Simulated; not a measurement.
Here is a crystal structure:

```
CELL_PARAMETERS angstrom
2.93506 0.00000 0.00000
0.00000 2.93506 0.00000
0.00000 0.00000 14.96365
ATOMIC_POSITIONS crystal
Al 0.00000 0.00000 0.00000
Al 0.50000 0.50000 0.30851
Al 0.00000 0.00000 0.19149
Ru 0.50000 0.50000 0.10261
Ru 0.00000 0.00000 0.39739
Al 0.50000 0.50000 0.50000
Al 0.00000 0.00000 0.80851
Al 0.50000 0.50000 0.69149
Ru 0.00000 0.00000 0.60261
Ru 0.50000 0.50000 0.89739
```

### Say what kind of structure these coordinates give.

The stoichiometry is Al$_{3}$Ru$_{2}$. It is body-centred tetragonal, space group I4/mmm (No. 139). The cell has 10 atoms, namely 6 Al, 4 Ru. The coordination, counted out to bonding distance, is Al 8 and Ru 8. Some metal-metal contacts may not be counted.

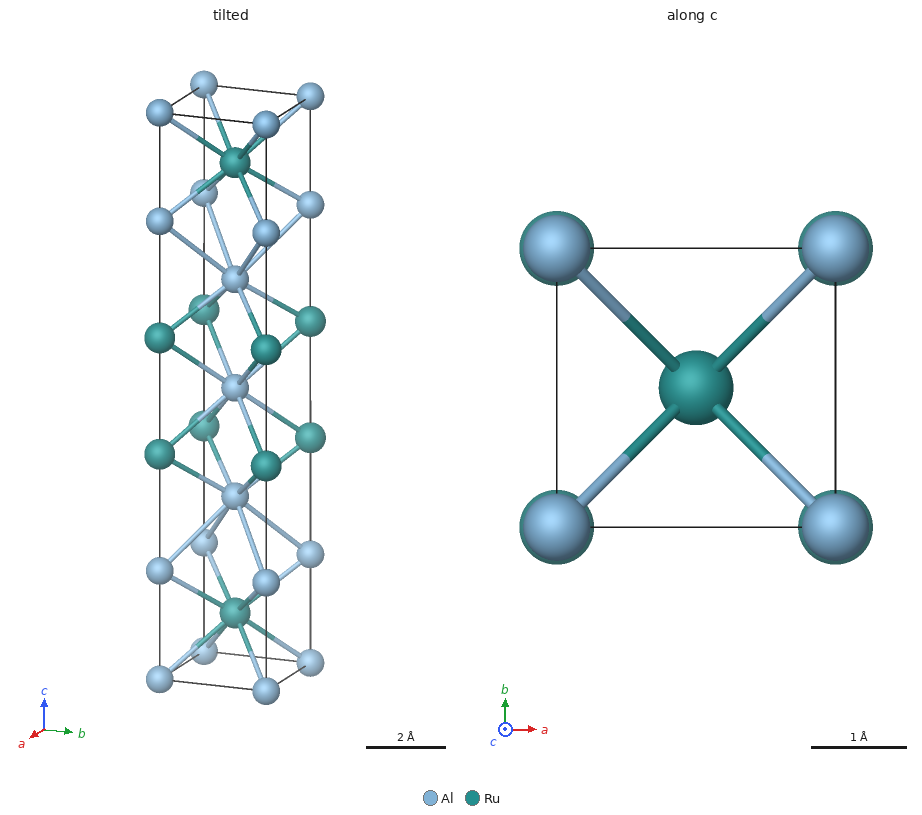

The crystal in a ball-and-stick representation, seen slightly off an axis and along the c axis. The conventional unit cell is drawn as a box. Colours: aluminium light blue, ruthenium teal.

It goes back to a structure listed in the Materials Project. It was relaxed with DFT PBEsol, scalar-relativistic, plane waves, PAW under a constraint or pressure on the cell, so some stress remains.

At this level of theory the cell isn't at rest (compressed, at 11 GPa), so its distances can differ from those at equilibrium, the more so the softer the solid.

Run time: the PBEsol cell relaxation behind this (10 atoms in its input) took 3.2 min on one thread of Intel Xeon Platinum 8488C (Sapphire Rapids), with a peak memory of 0.72 GiB. Command: `dft run input.yaml --threads 1 --pin off --max-ram 2560MiB --backend cpu --events-out ev --progress --plain --runs-dir out`. The host was shared with other jobs. The program was a development build.
